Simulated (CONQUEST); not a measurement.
# YHg: geometry relaxation (part 2 of 3)

YHg (P1, 2 atoms in the cell); Kohn-Sham DFT of a periodic cell, LDA, PseudoDojo NC LDA, no spin polarisation (CONQUEST 1.3); 4×4×4 k-mesh, fermi-dirac of 0.027 eV. The structure derives from an entry of the Crystallography Open Database. It belongs to a series of runs on one base structure; here: atoms moved at random by about 0.15 A.

Geometry of the input (Å; fractional positions):
```
3.6800  0.0000  0.0000
0.0000  3.6800  0.0000
0.0000  0.0000  3.6800
Hg 0.9834  0.9809  0.0031
Y  0.5328  0.4873  0.5458
```

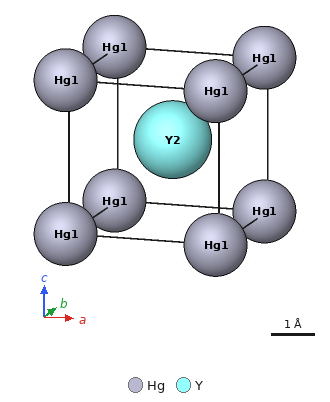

Figure 1. The structure as given in the input (spheres-only view of the cell of the calculation, seen slightly off an axis; atoms are numbered from 1 in the order of the input).

Log, continued:
```
      force: Maximum force :        0.00704947(Ha/a0) on atom         1 in x direction
      force: Force Residual:        0.00898626 Ha/a0
      force: Total stress:          2.23805452    -0.15446799    -0.73119620 GPa
                            -0.15446799     2.04522154    -0.09697815
                            -0.73119620    -0.09697815     2.32215765
      force: Average pressure:     -2.20181124 GPa

      Simulation cell dimensions:     6.9542 a0 x     6.9542 a0 x     6.9542 a0

      Atomic coordinates (a0)
         Atom         X         Y         Z  Species
            1    6.8634    6.8244    0.0405        1
            2    3.6810    3.3853    3.7740        2
    sqnm: search direction has magnitude          0.00653304

    GeomOpt - Iter:    4 MaxF:   0.00704947 Ha/a0 E:    -207.59985624 Ha dE:    -0.00012596 Ha

    Force Residual:              0.00898626 Ha/a0
    Maximum force:               0.00704947 Ha/a0
    Force tolerance:             0.00100000 Ha/a0
    Energy change:              -0.00012596 Ha
      single_step: initial energy is      -207.599856 Ha
      PulayMixSC: Starting Pulay mixing, A_up =  0.500 A_dn =  0.500
      PulayMixSC: Spin non-polarised calculation.
          Harris-Foulkes Energy            :      -207.599972669851695 Ha
          Free Energy (E-TS)               :      -207.600201743558131 Ha
      PulayMixSC: Pulay iteration     1 residual:              0.84534E-05
          Harris-Foulkes Energy            :      -207.599972549838469 Ha
          Free Energy (E-TS)               :      -207.600201657022581 Ha
      PulayMixSC: Pulay iteration     2 residual:              0.30965E-05
          Harris-Foulkes Energy            :      -207.599971971519238 Ha
          Free Energy (E-TS)               :      -207.600201026771913 Ha
      PulayMixSC: Pulay iteration     3 residual:              0.10644E-05
          Harris-Foulkes Energy            :      -207.599972278750215 Ha
          Free Energy (E-TS)               :      -207.600201345158894 Ha
      PulayMixSC: Pulay iteration     4 residual:              0.35402E-06
      PulayMixSC: Reached SCF tolerance of  0.35402E-06 after      4 iterations
      | Number of electrons      =        31.000049
      | GS Energy as E-(1/2)TS   =      -207.600086811954554 Ha
      | Free Energy as E-TS      =      -207.600201345158894 Ha
      |* Harris-Foulkes energy   =      -207.599972278750215 Ha
      |* DFT total energy        =      -207.599972278537194 Ha
      get_E_and_F: Change in energy during last step of electronic optimisation: -0.30723E-06

      force: Forces on atoms (Ha/a0)
      force:  Atom   X              Y              Z
      force:     1   0.0067327348   0.0007363050   0.0050148881
      force:     2  -0.0065094275  -0.0008458920  -0.0058134615

      force: Maximum force :        0.00673273(Ha/a0) on atom         1 in x direction
      force: Force Residual:        0.00859958 Ha/a0
      force: Total stress:          2.28183791    -0.15250679    -0.69690943 GPa
                            -0.15250679     2.10686296    -0.09378353
                            -0.69690943    -0.09378353     2.36244432
      force: Average pressure:     -2.25038173 GPa

      Simulation cell dimensions:     6.9542 a0 x     6.9542 a0 x     6.9542 a0

      Atomic coordinates (a0)
         Atom         X         Y         Z  Species
            1    6.8685    6.8250    0.0444        1
            2    3.6761    3.3846    3.7696        2
    sqnm: search direction has magnitude          0.00625399

    GeomOpt - Iter:    5 MaxF:   0.00673273 Ha/a0 E:    -207.59997228 Ha dE:    -0.00011603 Ha

    Force Residual:              0.00859958 Ha/a0
    Maximum force:               0.00673273 Ha/a0
    Force tolerance:             0.00100000 Ha/a0
    Energy change:              -0.00011603 Ha
      single_step: initial energy is      -207.599972 Ha
      PulayMixSC: Starting Pulay mixing, A_up =  0.500 A_dn =  0.500
      PulayMixSC: Spin non-polarised calculation.
          Harris-Foulkes Energy            :      -207.600078738860333 Ha
          Free Energy (E-TS)               :      -207.600307098246532 Ha
      PulayMixSC: Pulay iteration     1 residual:              0.80731E-05
          Harris-Foulkes Energy            :      -207.600078436075989 Ha
          Free Energy (E-TS)               :      -207.600306830964485 Ha
      PulayMixSC: Pulay iteration     2 residual:              0.29571E-05
          Harris-Foulkes Energy            :      -207.600078700581633 Ha
          Free Energy (E-TS)               :      -207.600307050259858 Ha
      PulayMixSC: Pulay iteration     3 residual:              0.10118E-05
          Harris-Foulkes Energy            :      -207.600078563662748 Ha
          Free Energy (E-TS)               :      -207.600306922929491 Ha
      PulayMixSC: Pulay iteration     4 residual:              0.33715E-06
      PulayMixSC: Reached SCF tolerance of  0.33715E-06 after      4 iterations
      | Number of electrons      =        31.000049
      | GS Energy as E-(1/2)TS   =      -207.600192743296134 Ha
      | Free Energy as E-TS      =      -207.600306922929491 Ha
      |* Harris-Foulkes energy   =      -207.600078563662748 Ha
      |* DFT total energy        =      -207.600078563466923 Ha
      get_E_and_F: Change in energy during last step of electronic optimisation:  0.13692E-06

      force: Forces on atoms (Ha/a0)
      force:  Atom   X              Y              Z
      force:     1   0.0065249779   0.0006962759   0.0048324432
      force:     2  -0.0062180568  -0.0008284830  -0.0055546569

      force: Maximum force :        0.00652498(Ha/a0) on atom         1 in x direction
      force: Force Residual:        0.00826491 Ha/a0
      force: Total stress:          2.36563682    -0.14440121    -0.62082670 GPa
                            -0.14440121     2.19201182    -0.07571115
                            -0.62082670    -0.07571115     2.40940505
      force: Average pressure:     -2.32235123 GPa

      Simulation cell dimensions:     6.9542 a0 x     6.9542 a0 x     6.9542 a0

      Atomic coordinates (a0)
         Atom         X         Y         Z  Species
            1    6.8734    6.8255    0.0480        1
            2    3.6714    3.3840    3.7654        2
    sqnm: search direction has magnitude          0.00600631

    GeomOpt - Iter:    6 MaxF:   0.00652498 Ha/a0 E:    -207.60007856 Ha dE:    -0.00010628 Ha

    Force Residual:              0.00826491 Ha/a0
    Maximum force:               0.00652498 Ha/a0
    Force tolerance:             0.00100000 Ha/a0
    Energy change:              -0.00010628 Ha
      single_step: initial energy is      -207.600079 Ha
      PulayMixSC: Starting Pulay mixing, A_up =  0.500 A_dn =  0.500
      PulayMixSC: Spin non-polarised calculation.
          Harris-Foulkes Energy            :      -207.600176852402711 Ha
          Free Energy (E-TS)               :      -207.600404617373442 Ha
      PulayMixSC: Pulay iteration     1 residual:              0.77359E-05
          Harris-Foulkes Energy            :      -207.600176765988948 Ha
          Free Energy (E-TS)               :      -207.600404569510857 Ha
      PulayMixSC: Pulay iteration     2 residual:              0.28331E-05
          Harris-Foulkes Energy            :      -207.600177141600625 Ha
          Free Energy (E-TS)               :      -207.600404903414642 Ha
      PulayMixSC: Pulay iteration     3 residual:              0.96412E-06
      PulayMixSC: Reached SCF tolerance of  0.96412E-06 after      3 iterations
      | Number of electrons      =        31.000043
      | GS Energy as E-(1/2)TS   =      -207.600291022507633 Ha
      | Free Energy as E-TS      =      -207.600404903414642 Ha
      |* Harris-Foulkes energy   =      -207.600177141600625 Ha
      |* DFT total energy        =      -207.600177139283772 Ha
      get_E_and_F: Change in energy during last step of electronic optimisation: -0.37561E-06

      force: Forces on atoms (Ha/a0)
      force:  Atom   X              Y              Z
      force:     1   0.0063127134   0.0006000264   0.0046277939
      force:     2  -0.0059687377  -0.0008091384  -0.0053345838

      force: Maximum force :        0.00631271(Ha/a0) on atom         1 in x direction
      force: Force Residual:        0.00794875 Ha/a0
      force: Total stress:          2.41863369    -0.15246284    -0.57751046 GPa
                            -0.15246284     2.24114189    -0.09315710
                            -0.57751046    -0.09315710     2.43074818
      force: Average pressure:     -2.36350792 GPa

      Simulation cell dimensions:     6.9542 a0 x     6.9542 a0 x     6.9542 a0

      Atomic coordinates (a0)
         Atom         X         Y         Z  Species
            1    6.8782    6.8260    0.0515        1
            2    3.6669    3.3834    3.7614        2
    sqnm: search direction has magnitude          0.00577758

    GeomOpt - Iter:    7 MaxF:   0.00631271 Ha/a0 E:    -207.60017714 Ha dE:    -0.00009858 Ha

    Force Residual:              0.00794875 Ha/a0
    Maximum force:               0.00631271 Ha/a0
    Force tolerance:             0.00100000 Ha/a0
    Energy change:              -0.00009858 Ha
      single_step: initial energy is      -207.600177 Ha
      PulayMixSC: Starting Pulay mixing, A_up =  0.500 A_dn =  0.500
      PulayMixSC: Spin non-polarised calculation.
          Harris-Foulkes Energy            :      -207.600267763265435 Ha
          Free Energy (E-TS)               :      -207.600495068334368 Ha
      PulayMixSC: Pulay iteration     1 residual:              0.73428E-05
          Harris-Foulkes Energy            :      -207.600267567814825 Ha
          Free Energy (E-TS)               :      -207.600494880557534 Ha
      PulayMixSC: Pulay iteration     2 residual:              0.26449E-05
          Harris-Foulkes Energy            :      -207.600267192922615 Ha
          Free Energy (E-TS)               :      -207.600494478467652 Ha
      PulayMixSC: Pulay iteration     3 residual:              0.74641E-06
      PulayMixSC: Reached SCF tolerance of  0.74641E-06 after      3 iterations
      | Number of electrons      =        31.000045
      | GS Energy as E-(1/2)TS   =      -207.600380835695148 Ha
      | Free Energy as E-TS      =      -207.600494478467652 Ha
      |* Harris-Foulkes energy   =      -207.600267192922615 Ha
      |* DFT total energy        =      -207.600267192360491 Ha
      get_E_and_F: Change in energy during last step of electronic optimisation:  0.37489E-06

      force: Forces on atoms (Ha/a0)
      force:  Atom   X              Y              Z
      force:     1   0.0060854485   0.0006357619   0.0044693349
      force:     2  -0.0057163623  -0.0007728117  -0.0051134080

      force: Maximum force :        0.00608545(Ha/a0) on atom         1 in x direction
      force: Force Residual:        0.00764306 Ha/a0
      force: Total stress:          2.45618819    -0.13011766    -0.54292958 GPa
                            -0.13011766     2.29797834    -0.06953743
                            -0.54292958    -0.06953743     2.46279072
      force: Average pressure:     -2.40565242 GPa

      Simulation cell dimensions:     6.9542 a0 x     6.9542 a0 x     6.9542 a0

      Atomic coordinates (a0)
         Atom         X         Y         Z  Species
            1    6.8829    6.8263    0.0549        1
            2    3.6626    3.3828    3.7575        2
    sqnm: search direction has magnitude          0.08766167

    GeomOpt - Iter:    8 MaxF:   0.00608545 Ha/a0 E:    -207.60026719 Ha dE:    -0.00009005 Ha

    Force Residual:              0.00764306 Ha/a0
    Maximum force:               0.00608545 Ha/a0
    Force tolerance:             0.00100000 Ha/a0
    Energy change:              -0.00009005 Ha
      single_step: initial energy is      -207.600267 Ha
      PulayMixSC: Starting Pulay mixing, A_up =  0.500 A_dn =  0.500
      PulayMixSC: Spin non-polarised calculation.
          Harris-Foulkes Energy            :      -207.601274344477758 Ha
          Free Energy (E-TS)               :      -207.601501079096778 Ha
      PulayMixSC: Pulay iteration     1 residual:              0.11499E-03
          Harris-Foulkes Energy            :      -207.601237668743579 Ha
          Free Energy (E-TS)               :      -207.601464644186308 Ha
      PulayMixSC: Pulay iteration     2 residual:              0.39331E-04
          Harris-Foulkes Energy            :      -207.601236057993361 Ha
          Free Energy (E-TS)               :      -207.601463258382182 Ha
      PulayMixSC: Pulay iteration     3 residual:              0.11481E-04
          Harris-Foulkes Energy            :      -207.601236117601189 Ha
          Free Energy (E-TS)               :      -207.601463139658534 Ha
      PulayMixSC: Pulay iteration     4 residual:              0.29133E-05
          Harris-Foulkes Energy            :      -207.601235991336665 Ha
          Free Energy (E-TS)               :      -207.601463092014427 Ha
      PulayMixSC: Pulay iteration     5 residual:              0.59501E-06
      PulayMixSC: Reached SCF tolerance of  0.59501E-06 after      5 iterations
      | Number of electrons      =        31.000054
      | GS Energy as E-(1/2)TS   =      -207.601349541675546 Ha
      | Free Energy as E-TS      =      -207.601463092014427 Ha
      |* Harris-Foulkes energy   =      -207.601235991336665 Ha
      |* DFT total energy        =      -207.601235989373379 Ha
      get_E_and_F: Change in energy during last step of electronic optimisation:  0.12626E-06

      force: Forces on atoms (Ha/a0)
      force:  Atom   X              Y              Z
      force:     1   0.0021321029  -0.0000031942   0.0025779903
      force:     2  -0.0022409115  -0.0006556188  -0.0024808512

      force: Maximum force :        0.00257799(Ha/a0) on atom         1 in z direction
      force: Force Residual:        0.00337624 Ha/a0
      force: Total stress:          2.73429384     0.00374170    -0.10490281 GPa
                             0.00374170     2.85821062    -0.02063147
                            -0.10490281    -0.02063147     2.80256006
      force: Average pressure:     -2.79835484 GPa

      Simulation cell dimensions:     6.9542 a0 x     6.9542 a0 x     6.9542 a0

      Atomic coordinates (a0)
         Atom         X         Y         Z  Species
            1    0.0105    6.8144    0.1024        1
            2    3.6039    3.3678    3.7064        2
    sqnm: search direction has magnitude          0.05647863

    GeomOpt - Iter:    9 MaxF:   0.00257799 Ha/a0 E:    -207.60123599 Ha dE:    -0.00096880 Ha

    Force Residual:              0.00337624 Ha/a0
    Maximum force:               0.00257799 Ha/a0
    Force tolerance:             0.00100000 Ha/a0
    Energy change:              -0.00096880 Ha
      single_step: initial energy is      -207.601236 Ha
      PulayMixSC: Starting Pulay mixing, A_up =  0.500 A_dn =  0.500
      PulayMixSC: Spin non-polarised calculation.
          Harris-Foulkes Energy            :      -207.601482248011223 Ha
          Free Energy (E-TS)               :      -207.601711195050797 Ha
      PulayMixSC: Pulay iteration     1 residual:              0.72614E-04
          Harris-Foulkes Energy            :      -207.601467617326250 Ha
          Free Energy (E-TS)               :      -207.601696587247829 Ha
      PulayMixSC: Pulay iteration     2 residual:              0.25837E-04
          Harris-Foulkes Energy            :      -207.601466705127223 Ha
          Free Energy (E-TS)               :      -207.601695871695568 Ha
      PulayMixSC: Pulay iteration     3 residual:              0.72808E-05
          Harris-Foulkes Energy            :      -207.601466489633424 Ha
          Free Energy (E-TS)               :      -207.601695523558334 Ha
      PulayMixSC: Pulay iteration     4 residual:              0.19467E-05
          Harris-Foulkes Energy            :      -207.601466745426706 Ha
          Free Energy (E-TS)               :      -207.601695844461091 Ha
      PulayMixSC: Pulay iteration     5 residual:              0.39858E-06
      PulayMixSC: Reached SCF tolerance of  0.39858E-06 after      5 iterations
      | Number of electrons      =        31.000052
      | GS Energy as E-(1/2)TS   =      -207.601581294943912 Ha
      | Free Energy as E-TS      =      -207.601695844461091 Ha
      |* Harris-Foulkes energy   =      -207.601466745426706 Ha
      |* DFT total energy        =      -207.601466744550351 Ha
      get_E_and_F: Change in energy during last step of electronic optimisation: -0.25579E-06

      force: Forces on atoms (Ha/a0)
      force:  Atom   X              Y              Z
      force:     1   0.0000504945   0.0001403051   0.0014236454
      force:     2  -0.0005497235  -0.0004892703  -0.0011452005

      force: Maximum force :        0.00142365(Ha/a0) on atom         1 in z direction
      force: Force Residual:        0.00139679 Ha/a0
      force: Total stress:          3.01412169     0.02830073    -0.00700967 GPa
                             0.02830073     3.00036686    -0.01564523
                            -0.00700967    -0.01564523     2.94444216
      force: Average pressure:     -2.98631024 GPa

      Simulation cell dimensions:     6.9542 a0 x     6.9542 a0 x     6.9542 a0
```

The LDA relaxation behind this needed 2.7 min of wall time on one thread of Intel Xeon 6975P-C (Granite Rapids). The command was `Conquest`. The host was shared with other jobs.
